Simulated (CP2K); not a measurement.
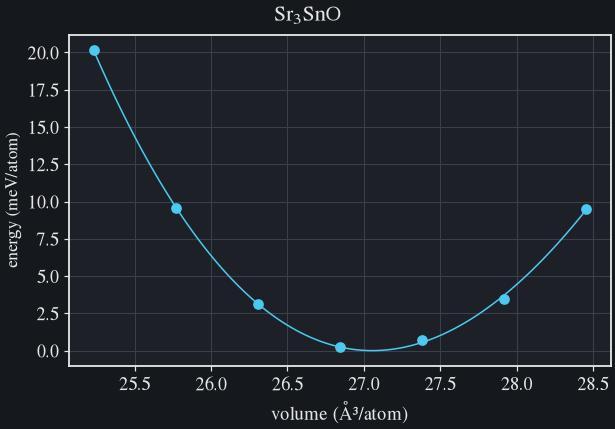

Plotted: energy against volume for Sr₃SnO, space group Pm-3m (No. 221).

Cell as given: a = 5.120 Å, b = 5.120 Å, c = 5.120 Å, α = 90.00°, β = 90.00°, γ = 90.00°; 5 atoms.

Method: DFT in Gaussian orbitals with a plane-wave density, no spin polarisation; energies at scaled volumes of the given cell, shape and fractions fixed, counted from the fit's minimum, third-order Birch-Murnaghan fit (CP2K 2026.2). Level: PBEsol.

k mesh 5×5×5; occupations Fermi–Dirac; smearing width 0.05 eV; potentials GTH PBE with UZH TZVP basis; density cutoff 8163 eV; program settings ngrids 4, basis sets Sn TZVP-MOLOPT-PBE-GTH-q4, basis sets Sr TZVP-MOLOPT-PBE-GTH-q10, basis sets O TZVP-MOLOPT-PBE-GTH-q6, cutoff ry 600 Ry.

### Give the fitted equation-of-state parameters.

A third-order Birch–Murnaghan fit gives V0 = 27.06 Å³/atom, B0 = 46 GPa and B′ = 4.7.

The computed values:

```
volume (Å³/atom)  energy (meV/atom)
           25.23              20.14
           25.77               9.58
           26.31               3.10
           26.84               0.27
           27.38               0.73
           27.92               3.46
           28.45               9.51
```

Time and hardware: the PBEsol equation of state behind this (5 atoms in its input) took 4.4 min (wall time) on 2 threads of Intel Xeon Platinum 8259CL (Skylake/Cascade Lake). The host was shared with other jobs.
